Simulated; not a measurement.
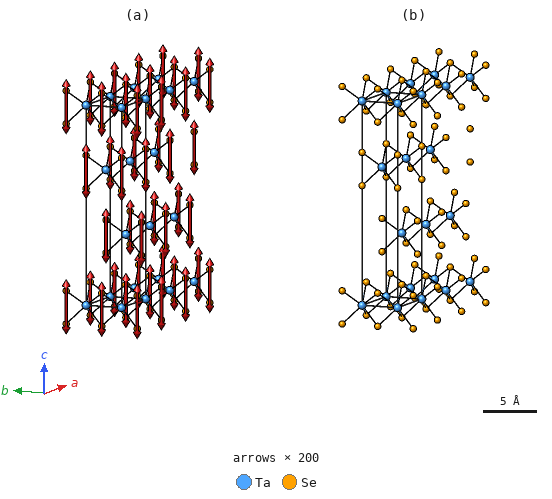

The structure of solid TaSe2 (set up in R3m) before (left) and after (right) a relaxation, at one scale. The red arrows give the displacements (the part carried along by the change of the cell is left out), magnified 200 times.

Style: ball-and-stick. Shown: the conventional cell (3 times the calculation's cell), repeated 3 × 1 × 1 with one cell outlined, from a free direction. Lengths and directions refer to the drawn axes.

The calculation used an electronic-structure code, DFT PBE, scalar-relativistic, plane waves, PAW. Set-up: plane-wave cutoff 420 eV; k-point mesh 15 × 15 × 15; occupations gaussian; smearing width 0.1 eV; collinear spin; cell and atoms relaxed; force threshold 0.005 eV/Å; at most 80 steps.

**Describe what moved and what it gained.**

The run was cut off at its time limit before the relaxation converged, so the last structure is only a point on the way. The energy falls by 4.7 meV per cell of the calculation in 2 accepted moves (3 points after the start). Largest force component: 0.14 eV/Å at the start, 0.034 eV/Å at the end. The pressure goes from 0.78 to −0.04 GPa. The line search rejected the trial step at point 1 of the run, counted from 0. The atom that moves furthest relative to the cell is a Se atom (0.023 Å along +c). Largest moves by element: Se 0.023 Å, Ta 0.001 Å. The drawn cell changes as follows: a = b unchanged at 3.472 Å, c 20.218 → 20.637 Å (+2.1 %); the volume changes by +2.1 %. Some distances before and after: Se–Ta 2.605 → 2.613 Å. The space group stays R3m (No. 160). The program noted that the starting moments weren't kept.

The PBE cell relaxation behind this (3 atoms in its input) was stopped at its time limit after 15 min of wall time on one thread (processor not recorded). The program was a development build.
